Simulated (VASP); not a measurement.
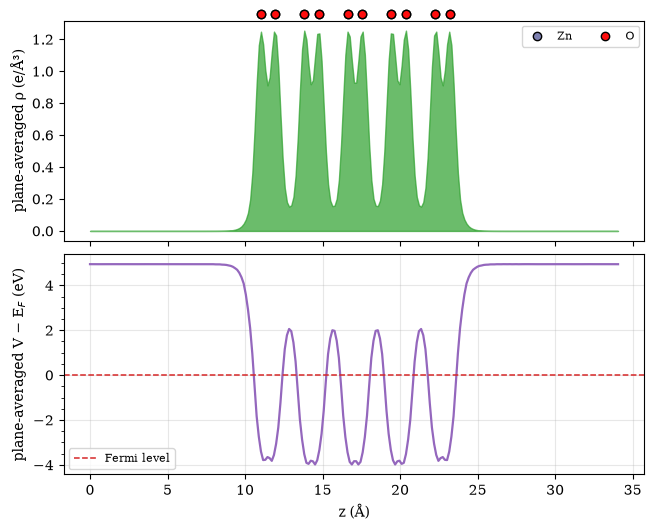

Figure 1: ZnO (slab). Plane average of the electrostatic potential (local pseudopotential plus Hartree) felt by an electron and of the valence electron density across the slab. Circles mark the heights of the atoms.

Not relaxed (largest force 1.8 eV/Å).

Theory: VASP 6.6.1, Kohn-Sham DFT of a periodic cell, PBEsol, VASP PAW PBE potentials, recommended.

The density is the valence pseudo-density of a PAW calculation; it isn't the true density close to the nuclei.

How far above the Fermi level of the calculation is the vacuum level?

Answer. 4.9 eV. The slab has a gap, so where the Fermi level lies in it, or at its edge, is a convention, and this isn't a work function in the metallic sense.

What are the slab's thickness and the vacuum gap?

Answer. The outermost nuclei are 12.2 Å apart, in 10 atomic planes; the rest of the cell's height, 22.0 Å, is vacuum.

The VASP run behind this needed 8.9 min (wall time) on 8 MPI ranks of Intel Xeon Platinum 8488C (Sapphire Rapids). Launch command: `mpirun -np 8 vasp_std > vasp.out`. The host was shared with other jobs.
